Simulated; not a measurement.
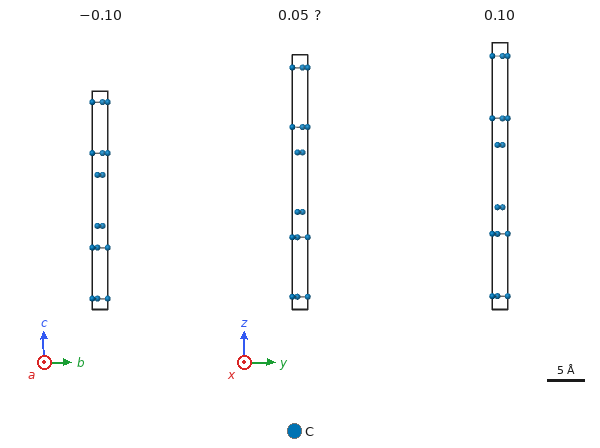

Energy scan for solid C (R-3m), in which the cell is strained along z alone, with the atoms kept at their fractional coordinates. x, y and z are the Cartesian axes of the input. A ball-and-stick model of the conventional cell (3 times the calculation's cell), seen along the a axis. Lengths and directions refer to the drawn axes.

Level of theory: DFT LDA, scalar-relativistic, plane waves, PAW. Settings: plane-wave cutoff 420 eV; k-point mesh 24 × 24 × 24; occupations gaussian; smearing width 0.15 eV; no spin polarisation. Energies (free energies at the smearing named) are counted from the relaxed crystal.

```tsv
strain	energy change (meV/atom)
−0.100	6.65
−0.075	3.27
−0.050	1.27
0.000	0.00
0.025	0.22
0.050	?
0.075	1.52
0.100	2.40
```

Fill in the missing row.

Answer. A straight line between the two neighbours gives 0.87 meV/atom. A cubic through the four nearest rows (0.000, 0.025, 0.075, 0.100) gives, with Lagrange weights, (−0.1667)(0.00) + (0.6667)(0.22) + (0.6667)(1.52) + (−0.1667)(2.40) = 0.76 meV/atom. The calculation gives 0.77 meV/atom, so the cubic is 0.01 meV/atom too low and the straight line 0.10 meV/atom too high, as the curve bends upwards here.

The whole profile:

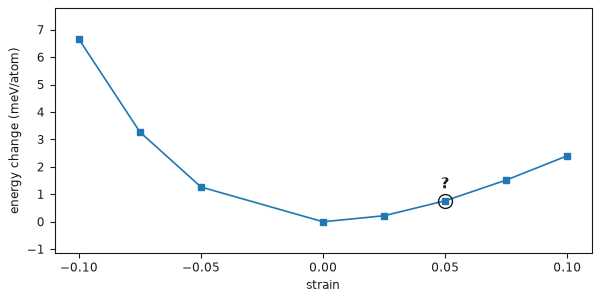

Timing: 8 of the runs behind this (LDA single point; inputs of 4 atoms) took 40 to 51 s of wall time each (median 46 s), on one thread of Arm Neoverse V2. Launch command: `dft run input.yaml --threads 1 --pin off --max-ram 2560MiB --backend cpu --events-out ev --progress --plain --runs-dir out`. The hosts were shared, so the times are rough. The program was a development build.
